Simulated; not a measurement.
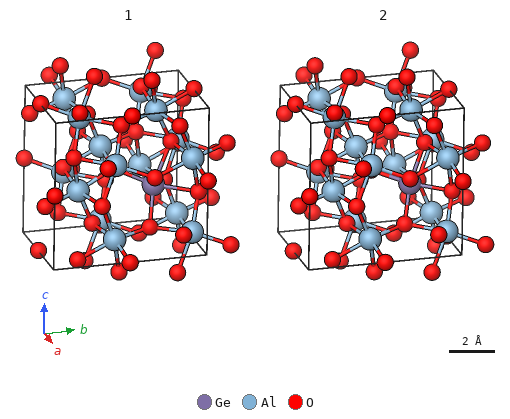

Two geometries of a defect cell of composition Al$_{15}$GeO$_{24}$, drawn at one scale. One is the start of a relaxation, the other its converged end. Style: ball-and-stick. Shown: the cell of the calculation (origin shifted), slightly off an axis.

All numbers below come from an electronic-structure code, DFT PBEsol, scalar-relativistic, plane waves, PAW. Settings: plane-wave cutoff 420 eV; k-point mesh 2 × 2 × 2; occupations gaussian; smearing width 0.02 eV; mesh shifted by (0.5, 0.5, 0.5); collinear spin; atoms relaxed in a fixed cell; force threshold 0.03 eV/Å; at most 40 steps.

> Which one is relaxed?

Structure 1 is the relaxed one. The largest moves, 0.15 Å, are those of O atoms. Largest moves by element: O 0.15 Å, Ge 0.11 Å, Al 0.04 Å. The lattice vectors keep their values. Near-neighbour distances that change, for instance: Ge–O 1.974 → 2.127 Å, Ge–O 1.861 → 1.962 Å, Al–O 1.974 → 1.910 Å, Al–O 1.974 → 1.931 Å. Among the angles between lasting bonds that change: O–Ge–O 164.2° → 157.6°, Al–O–Al 132.2° → 138.7°, Ge–O–Al 132.2° → 126.1°. The energy falls by 0.944 eV per cell of the calculation in 4 geometry steps. Largest force component: 2.5 eV/Å at the start, 0.029 eV/Å at the end.

Limits of the set-up: the periodic images lie only 7.0 Å apart, so the values are limited by the cell's size.

Time and hardware: the PBEsol relaxation behind this (40 atoms in its input) took 29 s on 8 threads of Arm Neoverse V1, with a peak memory of 1.2 GiB. Command: `dft run input.yaml --threads 8 --pin off --max-ram 16384MiB --backend cpu --events-out ev --progress --plain --runs-dir out`. The host was shared, so the time is rough. The program was a development build.
